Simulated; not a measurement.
Cu: several calculations on one system

**1. Relaxation**

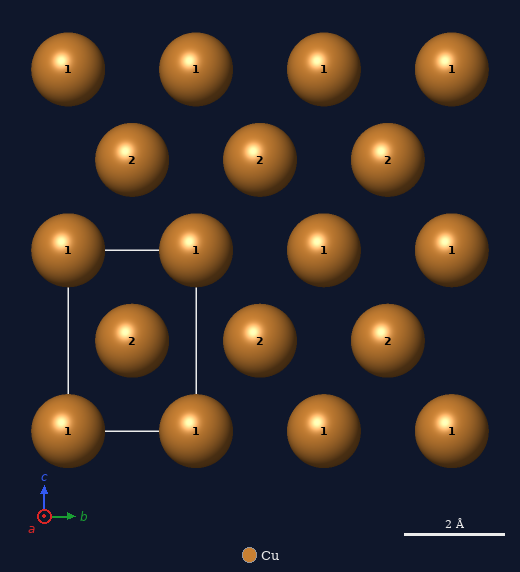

This is the input geometry for a relaxation of a crystal of Cu (set up in Immm). The picture is a spheres-only view of the cell of the calculation, repeated 1 × 3 × 2 with one cell outlined, seen along the a axis.

Case: uniaxial strain along a of -2.0 %; b, c and atoms relaxed.

These are results of an electronic-structure code, DFT PBE, scalar-relativistic, plane waves, PAW, not measurements.

The input:
```yaml
crystal:
  lattice:
    - [1.7786033772, 1.7786033772, 0.0]
    - [-1.8239759123, 1.8239759123, 0.0]
    - [0.0, 0.0, 3.6479518246]
  atoms:
    - { symbol: Cu, position: [0.0, 0.0, 0.0] }
    - { symbol: Cu, position: [0.5, 0.5, 0.5] }
basis:
  ecutwfc: 420
kpoints:
  mp_grid: { grid: [20, 20, 14] }
hamiltonian:
  xc: pbe
scf:
  occupations: { method: gaussian, width: 0.1 }
output:
  forces: true
  stress: true
  eigenvalues: true
relax:
  adjacent_minimum: "off"
  f_tol: 0.008
  max_steps: 40
  cell: { stress_tol: 0.015, fix: [a, angles] }
```

Command:
```bash
dft run input.yaml --threads 1 --pin off --max-ram 2560MiB --backend cpu --events-out ev --progress --plain --runs-dir out
```

Predict the outcome.

The atoms keep their places relative to the cell (all moves are under 0.005 Å). Cell: a unchanged at 2.515 Å, b 2.579 → 2.565 Å (−0.6 %), c 3.648 → 3.677 Å (+0.8 %). Volume +0.2 %. Near-neighbour distances that change, for instance: Cu1–Cu1 2.579 → 2.565 Å, Cu1–Cu2 2.564 → 2.570 Å. The space group stays Immm (No. 71). The energy falls by 0.3 meV per atom in 4 accepted moves (5 points after the start). All forces vanish by symmetry, so only the cell relaxes. The pressure goes from 1.55 to 1.23 GPa. The SCF was repeated once at an unchanged geometry on a basis and grid sized afresh for the cell, which shifted the energy by less than 0.05 meV per atom at most. The run took 2.2 min on 1 thread of AMD EPYC 7R43 64-Core Processor (Zen 3), on a shared host, peak memory 0.77 GiB.

**2. Relaxation**

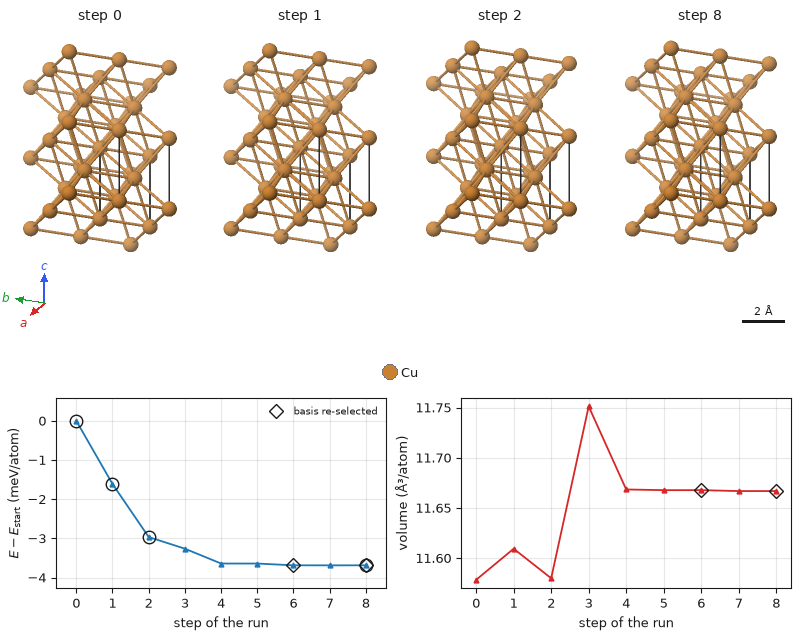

Frames of a relaxation of solid Cu (set up in Immm), marked on the history of the run. Style: ball-and-stick. Shown: the cell of the calculation, repeated 2 × 2 × 2 with one cell outlined, from a free direction.

Case: uniaxial strain along a of -6.0 %; b, c and atoms relaxed.

Method: DFT PBE, scalar-relativistic, plane waves, PAW.

Input file:
```yaml
crystal:
  lattice:
    - [1.706007321, 1.706007321, 0.0]
    - [-1.8421249264, 1.8421249264, 0.0]
    - [0.0, 0.0, 3.6842498527]
  atoms:
    - { symbol: Cu, position: [0.0, 0.0, 0.0] }
    - { symbol: Cu, position: [0.5, 0.5, 0.5] }
basis:
  ecutwfc: 420
kpoints:
  mp_grid: { grid: [20, 20, 14] }
hamiltonian:
  xc: pbe
scf:
  occupations: { method: gaussian, width: 0.1 }
output:
  forces: true
  stress: true
  eigenvalues: true
relax:
  adjacent_minimum: "off"
  f_tol: 0.008
  max_steps: 40
  cell: { stress_tol: 0.015, fix: [a, angles] }
```

Command:
```bash
dft run input.yaml --threads 1 --pin off --max-ram 2560MiB --backend cpu --events-out ev --progress --plain --runs-dir out
```

### Describe the path.

The energy falls by 3.7 meV per atom in 6 accepted moves (8 points after the start). All forces vanish by symmetry, so only the cell relaxes. Pressure: 5.81 GPa at the start and 4.46 GPa at the end. The SCF was repeated twice at an unchanged geometry on a basis and grid sized afresh for the cell, which shifted the energy by less than 0.05 meV per atom at most. The atoms keep their places relative to the cell (all moves are under 0.005 Å). Cell: a unchanged at 2.413 Å, b 2.605 → 2.557 Å (−1.9 %), c 3.684 → 3.783 Å (+2.7 %). Volume +0.8 %. Some distances before and after: Cu1–Cu1 2.605 → 2.557 Å, Cu1–Cu2 2.558 → 2.582 Å. The space group stays Immm (No. 71). Energy changes below include the shifts from bases selected anew. From step 0 to 1: volume +0.3 %, energy −1.6 meV per atom. From step 1 to 2: volume −0.3 %, energy −1.4 meV per atom. From step 2 to 8: volume +0.8 %, energy −0.7 meV per atom.

**3. Series**

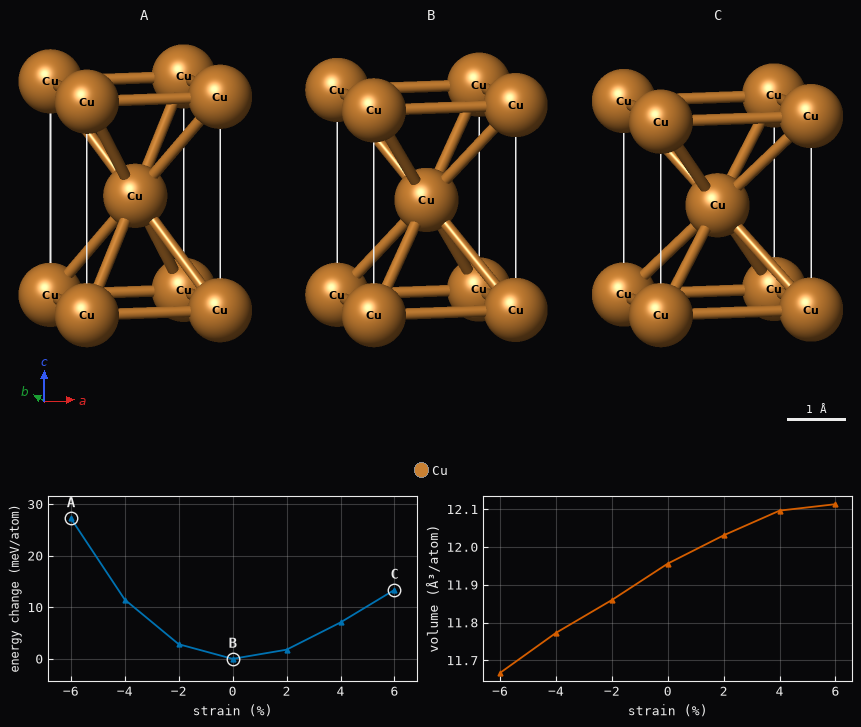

Members of a series of calculations on a crystal of Cu (set up in Fm-3m), marked on the first curve. A ball-and-stick model of the cell of the calculation, seen slightly off an axis.

Level of theory: DFT PBE, scalar-relativistic, plane waves, PAW. (plane-wave cutoff 420 eV; k-point mesh 20 × 20 × 14; occupations gaussian; smearing width 0.1 eV; no spin polarisation)

Q: Which kind of strain is it, and how does the structure respond?

A: Uniaxial strain along a; b, c and atoms relaxed. A (strain −6.0 %): energy change 27.3 meV/atom, volume 11.67 Å³ per atom. B (strain 0.0 %): energy change 0.0 meV/atom, volume 11.96 Å³ per atom. C (strain 6.0 %): energy change 13.4 meV/atom, volume 12.11 Å³ per atom. The rest compares A with C. The volume changes by +3.8 %, with a 2.413 → 2.721 Å (+12.8 %), b 2.557 → 2.597 Å (+1.6 %), c 3.783 → 3.429 Å (−9.4 %). Some distances before and after: Cu–Cu 2.413 → 2.721 Å, Cu–Cu 2.557 → 2.597 Å, Cu–Cu 2.582 → 2.545 Å.
